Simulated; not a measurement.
System: LuZr5Si6O24 (cell with a defect).

Input file:

```
crystal:
  lattice:
    - [0.0, 6.6775195375, 0.0]
    - [-6.6775195375, 0.0, 0.0]
    - [3.3387597687, -3.3387597687, 9.0352168343]
  atoms:
    - { symbol: Lu, position: [0.3333333333, 0.3333333333, 0.6666666667], spin: 0.111 }
    - { symbol: Zr, position: [0.0, 0.0, 0.0] }
    - { symbol: Zr, position: [0.6666666667, 0.6666666667, 0.3333333333] }
    - { symbol: Zr, position: [0.5833333333, 0.0833333333, 0.1666666667] }
    - { symbol: Zr, position: [0.25, 0.75, 0.5] }
    - { symbol: Zr, position: [0.9166666667, 0.4166666667, 0.8333333333] }
    - { symbol: Si, position: [0.5, 0.5, 0.0] }
    - { symbol: Si, position: [0.1666666667, 0.1666666667, 0.3333333333] }
    - { symbol: Si, position: [0.8333333333, 0.8333333333, 0.6666666667] }
    - { symbol: Si, position: [0.0833333333, 0.5833333333, 0.1666666667] }
    - { symbol: Si, position: [0.75, 0.25, 0.5] }
    - { symbol: Si, position: [0.4166666667, 0.9166666667, 0.8333333333] }
    - { symbol: O, position: [0.2561285, 0.4398883867, 0.8797767734], spin: 0.111 }
    - { symbol: O, position: [0.9227951667, 0.1065550534, 0.2131101067] }
    - { symbol: O, position: [0.5894618333, 0.77322172, 0.54644344] }
    - { symbol: O, position: [0.02322172, 0.3394618333, 0.04644344] }
    - { symbol: O, position: [0.6898883867, 0.0061285, 0.3797767734] }
    - { symbol: O, position: [0.3565550534, 0.6727951667, 0.7131101067], spin: 0.111 }
    - { symbol: O, position: [0.02322172, 0.7069816067, 0.04644344] }
    - { symbol: O, position: [0.6898883867, 0.3736482734, 0.3797767734] }
    - { symbol: O, position: [0.3565550534, 0.0403149401, 0.7131101067], spin: 0.111 }
    - { symbol: O, position: [0.2903149401, 0.1065550534, 0.2131101067] }
    - { symbol: O, position: [0.9569816067, 0.77322172, 0.54644344] }
    - { symbol: O, position: [0.6236482734, 0.4398883867, 0.8797767734], spin: 0.111 }
    - { symbol: O, position: [0.5601116133, 0.7438715, 0.1202232266] }
    - { symbol: O, position: [0.22677828, 0.4105381667, 0.45355656], spin: 0.111 }
    - { symbol: O, position: [0.8934449466, 0.0772048333, 0.7868898933] }
    - { symbol: O, position: [0.3272048333, 0.6434449466, 0.2868898933] }
    - { symbol: O, position: [0.9938715, 0.3101116133, 0.6202232266], spin: 0.111 }
    - { symbol: O, position: [0.6605381667, 0.97677828, 0.95355656] }
    - { symbol: O, position: [0.9596850599, 0.6434449466, 0.2868898933] }
    - { symbol: O, position: [0.6263517266, 0.3101116133, 0.6202232266], spin: 0.111 }
    - { symbol: O, position: [0.2930183933, 0.97677828, 0.95355656] }
    - { symbol: O, position: [0.22677828, 0.0430183933, 0.45355656], spin: 0.111 }
    - { symbol: O, position: [0.8934449466, 0.7096850599, 0.7868898933] }
    - { symbol: O, position: [0.5601116133, 0.3763517266, 0.1202232266] }
  host:
    lattice:
      - [-3.3387597687, 3.3387597687, 3.0117389448]
      - [3.3387597687, -3.3387597687, 3.0117389448]
      - [3.3387597687, 3.3387597687, -3.0117389448]
    atoms:
      - { symbol: Zr, position: [0.0, 0.0, 0.0] }
      - { symbol: Zr, position: [0.75, 0.25, 0.5] }
      - { symbol: Si, position: [0.5, 0.5, 0.0] }
      - { symbol: Si, position: [0.25, 0.75, 0.5] }
      - { symbol: O, position: [0.1359052734, 0.3196651601, 0.8162401133] }
      - { symbol: O, position: [0.0696651601, 0.7534250468, 0.6837598867] }
      - { symbol: O, position: [0.0696651601, 0.3859052734, 0.3162401133] }
      - { symbol: O, position: [0.5034250468, 0.3196651601, 0.1837598867] }
      - { symbol: O, position: [0.6803348399, 0.4965749532, 0.8162401133] }
      - { symbol: O, position: [0.6140947266, 0.9303348399, 0.6837598867] }
      - { symbol: O, position: [0.2465749532, 0.9303348399, 0.3162401133] }
      - { symbol: O, position: [0.6803348399, 0.8640947266, 0.1837598867] }
basis:
  ecutwfc: 420
  xc_grid: 2
kpoints:
  mp_grid: { grid: [2, 2, 2], shift: [0.0, 0.0, 0.0] }
hamiltonian:
  xc: pbe
scf:
  occupations: { method: gaussian, width: 0.02 }
  lower_state_search: "off"
output:
  forces: true
  stress: false
  eigenvalues: true
  populations: true
  charged_corrections:
    defect_position: [0.33333333, 0.33333333, 0.66666667]
    epsilon: [[13.9362, 0.0, 0.0], [0.0, 13.9362, 0.0], [0.0, 0.0, 12.8342]]
  write_density: true
  write_potential: true
  elf: true
  volumetric_format: npy
magnetization:
  spin_polarized: true
relax:
  adjacent_minimum: "off"
  f_tol: 0.03
  max_steps: 40
```

Command:

```sh
dft run input.yaml --threads 8 --pin off --max-ram 16384MiB --backend cpu --events-out ev --progress --plain --runs-dir out
```

The fields are those of the relaxed geometry.

Spin-polarised.

Theory: DFT PBE, scalar-relativistic, plane waves, PAW.

Question: What will maps of the valence pseudo-density and electron localisation function show?

Answer: Si–O (1.62 Å): ρ is about 1.3 e/Å³ halfway; the ELF peaks at about 0.85 between the atoms.
Zr–O (2.26 Å): ρ is about 0.46 e/Å³ halfway; the ELF peaks at about 0.85 in the valence shell of O, 0.7 Å from its nucleus, and drops to about 0.15 between the two atoms; no localised pair shows between them.
Zr–O (2.28 Å): ρ is about 0.44 e/Å³ halfway; the ELF peaks at about 0.85 in the valence shell of O, 0.7 Å from its nucleus, and drops to about 0.15 between the two atoms (no localised pair shows between them).

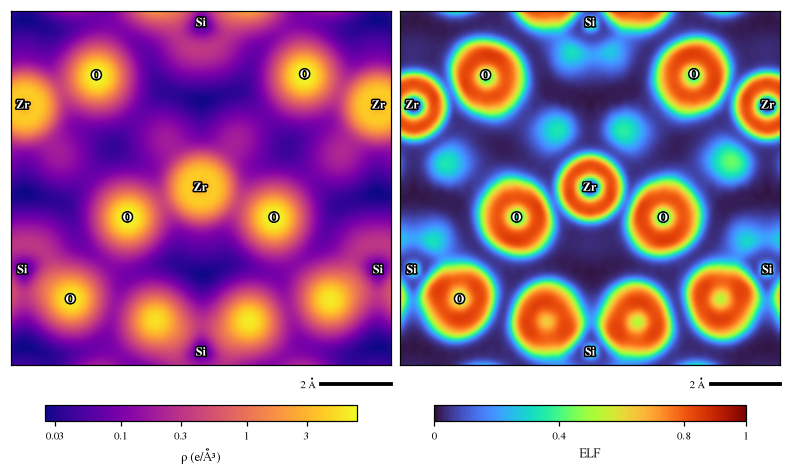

Computed valence pseudo-density and electron localisation function on the (110) plane of the calculation cell, in this order. Atoms just off the plane (O, 0.3 Å away) can leave unmarked features too.

Cost: the PBE relaxation behind this (36 atoms in its input) took 66 s of wall time on 8 threads of Arm Neoverse V1, with a peak memory of 2.3 GiB. The machine was shared, so the time is rough. The program was a development build.
